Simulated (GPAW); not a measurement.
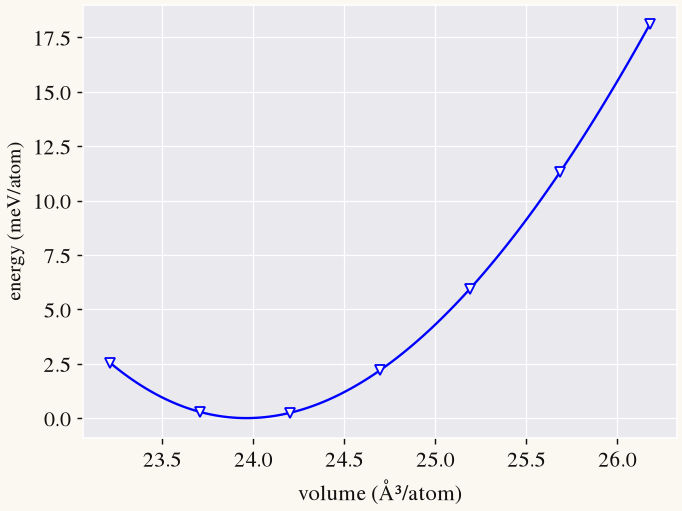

Plotted: energy against volume for CaHI, space group P4/nmm (No. 129).

The given structure:
```yaml
crystal:
  lattice:
    - [4.07100, 0.00000, 0.00000]
    - [0.00000, 4.07100, 0.00000]
    - [0.00000, 0.00000, 8.94100]
  atoms:
    - { symbol: I, position: [0.50000, 0.00000, 0.32500] }
    - { symbol: I, position: [0.00000, 0.50000, 0.67500] }
    - { symbol: Ca, position: [0.50000, 0.00000, 0.84000] }
    - { symbol: Ca, position: [0.00000, 0.50000, 0.16000] }
    - { symbol: H, position: [0.50000, 0.50000, 0.00000] }
    - { symbol: H, position: [0.00000, 0.00000, 0.00000] }
```

Computed with GPAW 26.7.0: PAW DFT in plane waves, on a grid or in atomic orbitals, no spin polarisation; energies at scaled volumes of the given cell, shape and fractions fixed, counted from the fit's minimum, third-order Birch-Murnaghan fit. Level: PBE.

k mesh 7×7×3; occupations Fermi–Dirac; smearing width 0.05 eV; potentials GPAW PAW data sets (gpaw data 1.2.1); wave cutoff 600 eV; program settings basis pw.

From this curve and the settings, what does the calculation give for the pressure at the same points?

The pressure falls from 1.07 GPa at volume 23.21 Å³/atom to −2.47 GPa at 26.18 Å³/atom, and changes sign near 23.93 Å³/atom.

```
volume (Å³/atom)  pressure (GPa)
           23.21            1.07
           23.71            0.31
           24.20           -0.37
           24.70           -0.98
           25.19           -1.53
           25.68           -2.03
           26.18           -2.47
```

Caveats: the atomic fractions, and in a volume scan the shape, are frozen while scaling, which makes layered, chain and framework solids too stiff.

Timing: a run of the PBE equation of state behind this (6 atoms in its input) took 7.5 min of wall time on one thread of Arm Neoverse V1. The host was shared with other jobs.
